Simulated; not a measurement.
## Single-point calculation of TiN

The run: single-point calculation of TiN (Fm-3m, 2 atoms in the cell). Method and program: DFT PBEsol, scalar-relativistic, plane waves, PAW, spin-polarised.

The structure derives from an entry of the Crystallography Open Database.

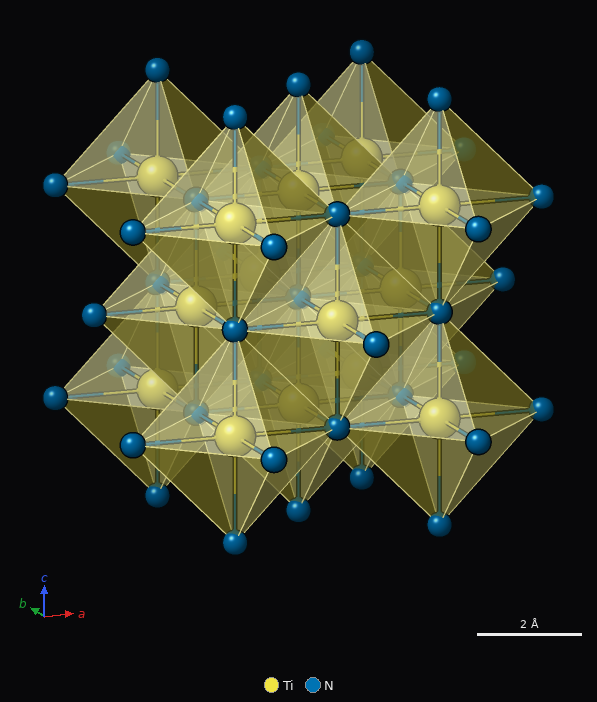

Fig. 1: The structure (polyhedral view of the cell 4 times as large as that of the calculation, set on its symmetry axes, seen slightly off an axis; polyhedra are completed across the faces of the cell). An atom can appear more than once, as a periodic image.

## Key numbers

| quantity | value |
| --- | --- |
| outcome | converged |
| space group (tolerance 0.01 Å) | Fm-3m (225) |
| electrons treated | 17 |
| free energy | −2856.2007 eV |
| Fermi energy | 16.981 eV |
| gap on the k-point mesh | none (metallic) |
| net moment of the cell | 0.00 μB |
| integrated absolute moment | 0.00 μB |
| pressure | −7.84 GPa |
| largest force (length of the vector) | under 0.001 eV/Å |
| hardware | 2 threads of AMD EPYC (Zen 5), 176 GiB of memory available, shared host |
| wall time | 0.81 s (CPU time 1.4 s) |
| peak memory | 0.3 GiB |

## Remarks

The program warns: starting moments were lost or changed. The cell is under a tension of 7.8 GPa at this level, so it is not at its volume of zero pressure.

## The input
```yaml
crystal:
  lattice:
    - [0.0, 2.122, 2.122]
    - [2.122, 0.0, 2.122]
    - [2.122, 2.122, 0.0]
  atoms:
    - { symbol: Ti, position: [0.0, 0.0, 0.0], spin: 1.0 }
    - { symbol: "N", position: [0.5, 0.5, 0.5] }
basis:
  ecutwfc: 420
kpoints:
  mp_grid: { grid: [8, 8, 8] }
hamiltonian:
  xc: pbesol
scf:
  occupations: { method: gaussian, width: 0.1 }
  lower_state_search: "off"
output:
  forces: true
  stress: true
  eigenvalues: true
  populations: true
magnetization:
  spin_polarized: true
```

Launch command:
```bash
dft run input.yaml --threads 2 --pin off --max-ram 5120MiB --backend cpu --events-out ev --progress --plain --runs-dir out
```

## Log
```
Engine: dft, x86_64-unknown-linux-gnu
Pseudopotentials: kind: paw
Pseudopotential: Ti, paw, valence charge 12, recommended cutoff 420 eV (normal), Ti.paw
Pseudopotential: N, paw, valence charge 5, recommended cutoff 420 eV (normal), N.paw
Functional definition: PBEsol
  exchange = pbesol_x
  correlation = pbesol_c
Crystal: 2 atoms, lattice volume = 19.110 Å³
Basis set: ecut = 420 eV, 339 PW (Γ), exchange–correlation on 48×48×48 points (8 copies of the dense FFT grid, shifted against one another)
Bands: 13, of which v1, the nominal top of the filled ones, is band 9 counted from 1 (8 counted from 0)
Symmetry: 48 space group operations
Space group: Fm-3m (ITA 225), of the structure as read, at distance tolerance 2.7e-5 Å
Magnetic group: BNS 225.116 (UNI 1618), of the structure as read, at distance tolerance 2.7e-5 Å
k-points: 29 of 512
Non-local potential: Ti, projectors of the file, l = 0: 3, l = 1: 2, l = 2: 3, l = 3: 1
Non-local potential: N, projectors of the file, l = 0: 2, l = 1: 2, l = 2: 1
PAW form: soft (Blöchl's): semilocal exchange-correlation on the pseudo side does not see the compensation charge
PAW frozen core: Ti, regenerated for the run's functional, and the local potential with it (the file was generated under x = pbe(κ = 0.804, μ = 0.2195149727645171), c = pbe(β = 0.06672455060314922))
PAW frozen core: N, regenerated for the run's functional, and the local potential with it (the file was generated under x = pbe(κ = 0.804, μ = 0.2195149727645171), c = pbe(β = 0.06672455060314922))
PAW one-centre angular grid: Ti, 590 points (default); XC on 64 Gauss nodes
PAW one-centre angular grid: N, 110 points (default); XC on 64 Gauss nodes
Initial density: superposition of atomic densities (chi_scale 0.1, normalization cell, long waves kept (reshape's long-wave potential 0.00 eV rms))
Starting moments: Σ|m| = 1 μB on 1 of 2 sites
Initial wavefunctions: pseudopotential atomic-orbital guess
Functional: x = pbesol(κ = 0.804, μ = 0.12345679012345678), c = pbesol(β = 0.046)
SCF iter   1: F=—  HF=-2856.259468 eV  |F-HF|=—  |Δ(HF+E_count)|=         —  Δρ=7.19e-2 (↑7.19e-2 ↓4.41e-2)  dr2=1.11e0  dr2_m=4.19e-1  M=0.272 μB ∫|m|=0.320 μB  β_m=0.30  ethr=3.10e-3  ⟨swp⟩=4.4  Hψ=3580  notcnv=0
preconditioner: auto → none  [metal: Δε(μ)=0.097 eV  Ē_g=10.247 eV  σ=0.100 eV  W_gap=0.42  n_scr=8 (ndim 8)  ℏωp=25.5 eV  f_vac=0.000  D(μ)=0.81/eV (n_scr^D=8)  sad-step TF]
SCF iter   2: F=—  HF=-2856.147854 eV  |F-HF|=—  |Δ(HF+E_count)|=   1.12e-1  Δρ=4.45e-2 (↑4.45e-2 ↓3.39e-2)  dr2=2.27e-1  dr2_m=2.21e-1  M=0.250 μB ∫|m|=0.293 μB  β_m=0.30  ethr=3.10e-3  ⟨swp⟩=2.0  Hψ=1447  notcnv=0  defer=21
SCF iter   3: F=—  HF=-2856.151985 eV  |F-HF|=—  |Δ(HF+E_count)|=   4.13e-3  Δρ=2.94e-2 (↑2.75e-2 ↓2.94e-2)  dr2=2.71e-2  dr2_m=1.26e-1  M=0.216 μB ∫|m|=0.254 μB  β_m=0.30  ethr=1.33e-3  ⟨swp⟩=2.3  Hψ=1111  notcnv=0  defer=21
SCF iter   4: F=—  HF=-2856.170404 eV  |F-HF|=—  |Δ(HF+E_count)|=   1.84e-2  Δρ=2.16e-2 (↑2.16e-2 ↓1.98e-2)  dr2=2.16e-3  dr2_m=7.44e-2  M=0.192 μB ∫|m|=0.219 μB  β_m=0.30  ethr=1.59e-4  ⟨swp⟩=3.0  Hψ=1503  notcnv=0  defer=21
SCF iter   5: F=—  HF=-2856.181229 eV  |F-HF|=—  |Δ(HF+E_count)|=   1.08e-2  Δρ=1.61e-2 (↑1.59e-2 ↓1.61e-2)  dr2=7.43e-5  dr2_m=4.49e-2  M=0.168 μB ∫|m|=0.189 μB  β_m=0.30  ethr=1.27e-5  ⟨swp⟩=2.1  Hψ=1022  notcnv=0  defer=21
SCF iter   6: F=—  HF=-2856.188151 eV  |F-HF|=—  |Δ(HF+E_count)|=   6.92e-3  Δρ=1.26e-2 (↑1.26e-2 ↓1.22e-2)  dr2=8.53e-5  dr2_m=2.70e-2  M=0.151 μB ∫|m|=0.165 μB  β_m=0.30  ethr=4.37e-7  ⟨swp⟩=2.0  Hψ=1261  notcnv=0  defer=21
SCF iter   7: F=—  HF=-2856.192311 eV  |F-HF|=—  |Δ(HF+E_count)|=   4.16e-3  Δρ=9.77e-3 (↑9.71e-3 ↓9.77e-3)  dr2=2.71e-6  dr2_m=1.66e-2  M=0.135 μB ∫|m|=0.145 μB  β_m=0.30  ethr=4.37e-7  ⟨swp⟩=2.3  Hψ=1177  notcnv=0  defer=21
Mixer restart at iter 7: flushing history
spin-set hold released at iteration 7 (site moments contracting): the magnetisation degrees of freedom join the quasi-Newton model from the next iteration; the mixer history was flushed
SCF iter   8: F=—  HF=-2856.194940 eV  |F-HF|=—  |Δ(HF+E_count)|=   2.63e-3  Δρ=7.71e-3 (↑7.70e-3 ↓7.71e-3)  dr2=5.51e-7  dr2_m=1.04e-2  M=0.121 μB ∫|m|=0.128 μB  β_m=0.57  ethr=1.59e-8  ⟨swp⟩=2.9  Hψ=1352  notcnv=0  defer=21
SCF iter   9: F=—  HF=-2856.199953 eV  |F-HF|=—  |Δ(HF+E_count)|=   5.01e-3  Δρ=1.87e-3 (↑1.65e-3 ↓1.87e-3)  dr2=2.62e-5  dr2_m=5.39e-4  M=0.056 μB ∫|m|=0.056 μB  β_m=0.82  ethr=3.24e-9  ⟨swp⟩=3.8  Hψ=1839  notcnv=0  defer=21
SCF iter  10: F=—  HF=-2856.200601 eV  |F-HF|=—  |Δ(HF+E_count)|=   6.48e-4  Δρ=1.01e-3 (↑1.01e-3 ↓6.68e-4)  dr2=3.48e-4  dr2_m=5.57e-5  M=0.025 μB ∫|m|=0.025 μB  β_m=0.68  ethr=3.24e-9  ⟨swp⟩=4.0  Hψ=1846  notcnv=0  defer=21
SCF iter  11: F=—  HF=-2856.200574 eV  |F-HF|=—  |Δ(HF+E_count)|=   2.67e-5  Δρ=5.88e-4 (↑4.53e-4 ↓5.88e-4)  dr2=6.33e-5  dr2_m=3.52e-5  M=0.021 μB ∫|m|=0.021 μB  β_m=0.72  ethr=3.24e-9  ⟨swp⟩=3.8  Hψ=1782  notcnv=0  defer=21
SCF iter  12: F=—  HF=-2856.200652 eV  |F-HF|=—  |Δ(HF+E_count)|=   7.84e-5  Δρ=1.18e-4 (↑1.18e-4 ↓1.01e-4)  dr2=1.60e-6  dr2_m=1.77e-6  M=0.004 μB ∫|m|=0.004 μB  β_m=0.86  ethr=3.24e-9  ⟨swp⟩=3.2  Hψ=1497  notcnv=0  defer=21
SCF iter  13: F=—  HF=-2856.200656 eV  |F-HF|=—  |Δ(HF+E_count)|=   3.38e-6  Δρ=3.69e-5 (↑3.69e-5 ↓1.90e-5)  dr2=9.01e-8  dr2_m=1.21e-7  M=0.001 μB ∫|m|=0.001 μB  β_m=0.76  ethr=5.88e-10  ⟨swp⟩=3.9  Hψ=3021  notcnv=0
iter 14 did not close the SCF: its close was put off for a magnetic moment that had not settled (scf_convergence_deferred on its scf_iter line)
SCF iter  14: F=-2856.200656 eV  HF=-2856.200656 eV  |F-HF|=4.51e-9  |Δ(HF+E_count)|=   1.11e-7  Δρ=1.12e-5 (↑7.70e-6 ↓1.12e-5)  dr2=2.11e-9  dr2_m=1.54e-8  M=0.000 μB ∫|m|=0.000 μB  β_m=0.80  ethr=5.30e-10  ⟨swp⟩=4.9  Hψ=3088  notcnv=0
iter 15 did not close the SCF: its close was put off for a magnetic moment that had not settled (scf_convergence_deferred on its scf_iter line)
SCF iter  15: F=-2856.200656 eV  HF=-2856.200656 eV  |F-HF|=2.16e-10  |Δ(HF+E_count)|=   1.15e-8  Δρ=1.13e-6 (↑1.07e-6 ↓1.13e-6)  dr2=2.40e-12  dr2_m=2.10e-10  M=-0.000 μB ∫|m|=0.000 μB  β_m=0.90  ethr=1.24e-11  ⟨swp⟩=1.0  Hψ=2227  notcnv=0
SCF iter  16: F=-2856.200656 eV  HF=-2856.200656 eV  |F-HF|=7.28e-12  |Δ(HF+E_count)|=  2.85e-10  Δρ=2.83e-7 (↑2.83e-7 ↓2.70e-7)  dr2=7.39e-13  dr2_m=1.33e-11  M=-0.000 μB ∫|m|=0.000 μB  ethr=1.00e-12  ⟨swp⟩=1.0  Hψ=1993  notcnv=0
WARN: the starting moments were not kept: the SCF closed with an absolute magnetisation of 9.8e-6 μB, where they sum to 1 μB in size (1 site). That is at most 0.1 of that sum. Measured as dr2_m measures the in/out step, that magnetisation stands 3.6e-11 eV from none, at or under the dr2_threshold of 1.0e-7 eV: it is no larger than a step whose dr2_m would equal this threshold. The system may hold no moment; this SCF shows only that its start led to no more than that. To try another start: raise the starting moments (crystal.atoms[].spin, magnetization.per_species, magnetization.initial_magnetization, or on a non-collinear deck that types none of these the spinor_matrix: blocks that start its atoms; where the total moment is fixed, keep their sum and leave initial_magnetization as it is; typed ones take the place of any that the run laid by itself, positive ones on a crystal's lanthanoids without a Hubbard term where scf.initial_density.shell_occupations: [] is typed) or, if the notice of its spin-set hold's release reads "site moments contracting" or "site moments show no strong build", lengthen the hold (scf.mixing.spin_hold: { on: { confirm: 4 } }). Each may lead to a state that holds a moment. A second SCF, from the converged charge density, with the starting moments and any scf.initial_density.shell_occupations laid on it anew, would have followed, and was not run: the deck does not ask for one (magnetization.retry_lost_moments is false, the default). To let it run, set magnetization.retry_lost_moments: true and run the deck again, where that key's refused combinations let it; where memory then withholds it, that run's warning says so.
SCF 1 converged in 16 iterations: F = -2856.200656 eV  dr2 = 7.39e-13
  greatest PAW one-centre occupation: 0.999 electrons in one spin orbital (limit 2), on the Ti atom at site 0 (counted from 0), in its partial waves of l = 0
```

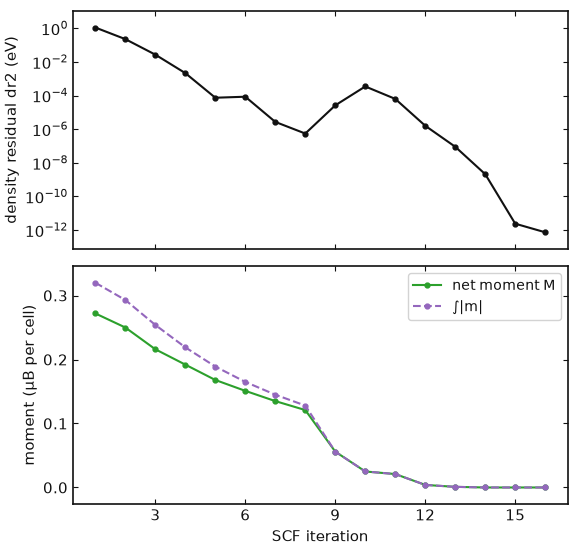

Fig. 2: Convergence of the self-consistent field: density residual dr2 and magnetic moment against the SCF iteration. The residual falls unevenly and jumps up by a factor of two or more 2 times on the way down. The net moment goes from 0.3 to 0.0 μB per cell, and ∫|m| falls to zero.

```
SCF converged after 16 iterations
Magnetization: -0.0000 μB (8.5000 up, 8.5000 down)
Absolute magnetization: 0.0000 μB (∫|ρ↑−ρ↓|, with the PAW one-centre terms)
Spin contamination: 0.0000 ħ² per cell (⟨S²⟩ above its minimum at these occupations)
Per-site moments (μB) at R_I (Å): [(-5.734925802569316e-6, 0.875325), (-8.50986621440764e-7, 0.875325)]
Free energy (F): -2856.200656 eV
Harris-Foulkes:  -2856.200656 eV  (|F-HF|=7.28e-12)
Internal energy: -2856.192093 eV  (E = F + TS)
E sigma→0 (E₀):  -2856.196375 eV
Entropy (-TS):   -0.008562 eV (-4.281 meV/atom)
Fermi energy:    16.981010 eV
--- Per-component energies (eV) ---
  E_band       = -93.192832
  E_kinetic    = 405.429990
  E_local      = -788.679458  (includes V_loc(G=0)·N_el)
  E_nonlocal   = 52.568492
  E_hartree    = 313.069386
  E_xc         = -158.387448
  E_vxc        = -200.458286  (∫ρ·V_xc dr)
  E_paw        = -1144.020297  (= ΣΔE_a)
  E_vpaw       = -188.192542  (= ΣTr[D̂ρ^β])
  E_aug_tail   = 0.000205  (compensation charges beyond the density's cutoff)
  E_ewald      = -1536.340447
  E_core_change = 0.167483  (= ΣΔE_core)
  E_smearing   = -0.008562  (= −TS)
  E_closure    = -0.000000  (closes the sum)
  Σ components = -2856.200656   (vs F -2856.200656, Δ=0.00e0)
--- Forces (eV/Å), atoms counted from 1 ---
  atom   1  Ti    -0.00000000    -0.00000000    -0.00000000
  atom   2  N      0.00000000    -0.00000000    -0.00000000
  max |Σ_I F_I| component: 7.66e-30 eV/Å
--- Stress (GPa, compression-positive) ---
       -7.843718      -0.000000      -0.000000
        0.000000      -7.843718      -0.000000
        0.000000      -0.000000      -7.843718
  P = ⅓ Tr σ = -7.8437 GPa (-78.437 kbar)
--- Band table (eV; the first three rows and the last of 58) ---
  k-point 0 ↑: bands = ["-40.6002", "-16.6906", "-16.6906", "-16.6906", "-0.0902", "14.9361", "14.9361", "14.9361", "16.3471", "16.3471", "16.3471", "17.5545", "17.5545"]
  k-point 1 ↑: bands = ["-40.5857", "-16.7917", "-16.6989", "-16.6989", "0.2127", "13.5490", "13.9360", "13.9360", "16.7101", "16.7101", "16.9445", "18.6942", "18.6942"]
  k-point 2 ↑: bands = ["-40.5507", "-17.0288", "-16.7189", "-16.7189", "1.0058", "11.4060", "12.6403", "12.6403", "17.4525", "17.4525", "17.6703", "20.5644", "20.5644"]
  k-point 28 ↓: bands = ["-40.4684", "-17.0701", "-17.0701", "-16.9216", "1.8163", "11.4719", "11.4719", "11.5901", "17.9003", "17.9003", "19.4000", "20.1308", "20.8662"]
--- Löwdin populations: 2 sites ---
  site symbol       q [e]    m [muB]
     0     Ti     11.1690    -0.0000
     1      N      5.7642    -0.0000
  spilling = 0.003925 (of n_electrons = 17.000000)
```

## File populations.tsv
```
# site	symbol	l	j	q_up	q_dn
# orbitals = lowdin
# n_electrons = 17.000000
# spilling = 0.003925
0	Ti	0_3S	-	0.948924	0.948924
0	Ti	0_4S	-	0.245056	0.245056
0	Ti	1_3P	-	2.994322	2.994322
0	Ti	2_3D	-	1.396214	1.396222
1	N	0_2S	-	0.768546	0.768546
1	N	1_2P	-	2.113572	2.113573
```
